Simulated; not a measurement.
A periodic structure is given below.

```cif
data_structure
_symmetry_space_group_name_H-M 'P 1'
_symmetry_Int_Tables_number 1
_cell_length_a 4.3702
_cell_length_b 4.3702
_cell_length_c 4.3702
_cell_angle_alpha 90.000
_cell_angle_beta 90.000
_cell_angle_gamma 90.000
_cell_volume 83.47
loop_
_atom_site_label
_atom_site_type_symbol
_atom_site_fract_x
_atom_site_fract_y
_atom_site_fract_z
_atom_site_occupancy
Al1 Al 0.50000 0.50000 0.00000 1
Al2 Al 0.50000 0.00000 0.50000 1
Al3 Al 0.00000 0.50000 0.50000 1
Ga1 Ga 0.00000 0.00000 0.00000 1
N1 N 0.74489 0.74489 0.25511 1
N2 N 0.74489 0.25511 0.74489 1
N3 N 0.25511 0.74489 0.74489 1
N4 N 0.25511 0.25511 0.25511 1
```

What would you see if this were drawn?

Chemical formula Al₃GaN₄. The space group is P-43m (No. 215); the lattice is primitive cubic. It has 8 atoms to the cell (3 Al, 1 Ga, 4 N). Al bonds to four N in a tetrahedral arrangement at 1.88 Å. The neighbours of Ga are four N in a tetrahedral arrangement at 1.93 Å. N is linked to three Al and one Ga in a tetrahedral arrangement (1.88 Å to Al, 1.93 Å to Ga). The bonds build a three-dimensional framework.

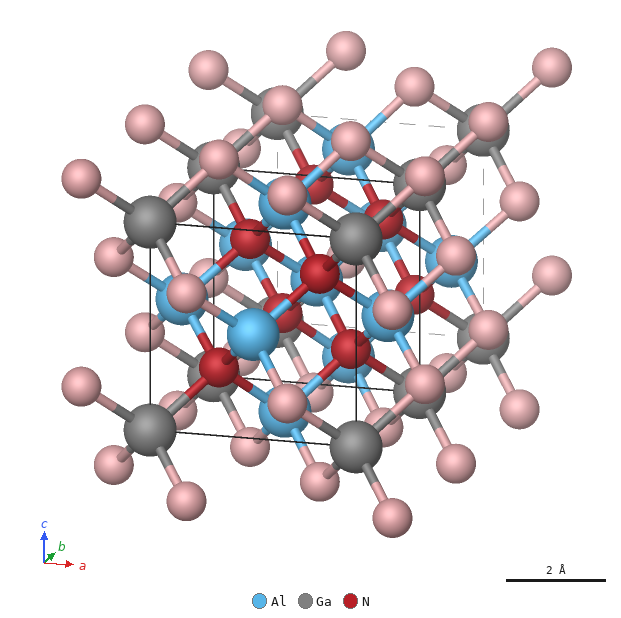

The image is a ball-and-stick drawing of a crystal, viewed slightly off an axis. The drawing covers 1×2×1 cells, and the solid lines enclose one conventional unit cell. Periodic images bonded to atoms of the box are shown as well, in fainter colours.

The cell started as a structure listed in the Materials Project. Earlier steps of the study, as a rule a relaxation of our own, may have changed the cell and positions, so they can lie some per cent off the listed ones. A calculation with the program used it as input.

The LDA phonon run behind this needed 27 min of wall time on 4 threads of virtual AMD Turin (Zen 5), with a peak memory of 3.2 GiB. Command: `dft run input.yaml --threads 4 --pin off --max-ram 12288MiB --backend cpu --events-out ev --progress --plain --runs-dir out`. The host was shared with other jobs. The program was a development build.
